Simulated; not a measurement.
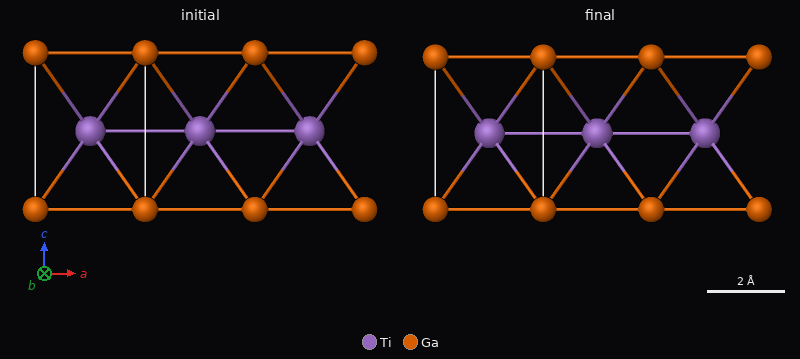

The structure of crystalline TiGa (a generated structure, set up in P4/mmm) before (left) and after (right) a relaxation, at one scale.

The picture is a ball-and-stick view of the cell of the calculation, repeated 3 × 1 × 1 with one cell outlined, seen along the b axis.

Case: In → Ga on all its sites, cell and atoms relaxed.

Theory: DFT PBE, scalar-relativistic, plane waves, PAW.

Input
```yaml
crystal:
  lattice:
    - [2.8627861443, 0.0, 0.0]
    - [0.0, 2.8627861443, 0.0]
    - [0.0, 0.0, 4.0875023293]
  atoms:
    - { symbol: Ti, position: [0.5, 0.5, 0.5] }
    - { symbol: Ga, position: [0.0, 0.0, 0.0] }
basis:
  ecutwfc: 420
kpoints:
  mp_grid: { grid: [14, 14, 10] }
hamiltonian:
  xc: pbe
scf:
  occupations: { method: gaussian, width: 0.1 }
output:
  forces: true
  stress: true
  eigenvalues: true
relax:
  adjacent_minimum: "off"
  f_tol: 0.01
  max_steps: 60
  cell: { stress_tol: 0.1 }
```

Run as
```bash
dft run input.yaml --threads 1 --pin off --max-ram 1331MiB --backend cpu --events-out ev --progress --plain --runs-dir out
```

Describe what moved and what it gained.

Answer. The atoms keep their places relative to the cell (all moves are under 0.005 Å). Cell: a = b 2.863 → 2.816 Å (−1.6 %), c 4.088 → 3.976 Å (−2.7 %). Volume −5.9 %. Some distances before and after: Ti1–Ga2 2.877 → 2.814 Å, Ga2–Ga2 2.863 → 2.816 Å, Ti1–Ti1 2.863 → 2.816 Å. The space group stays P4/mmm (No. 123). The energy falls by 20.8 meV per atom in 3 accepted moves (4 points after the start). All forces vanish by symmetry, so only the cell relaxes. The pressure goes from −6.22 to −0.03 GPa. At 1 point the geometry stayed and the basis and grid were re-selected for the new cell (energy shift of 0.3 meV per atom at most each time).

Run time: a run of the PBE cell relaxation behind this (2 atoms in its input) needed 27 s (wall time) on one thread of Arm Neoverse V2, with a peak memory of 0.41 GiB. The host was shared, so the time is rough. The program was a development build.
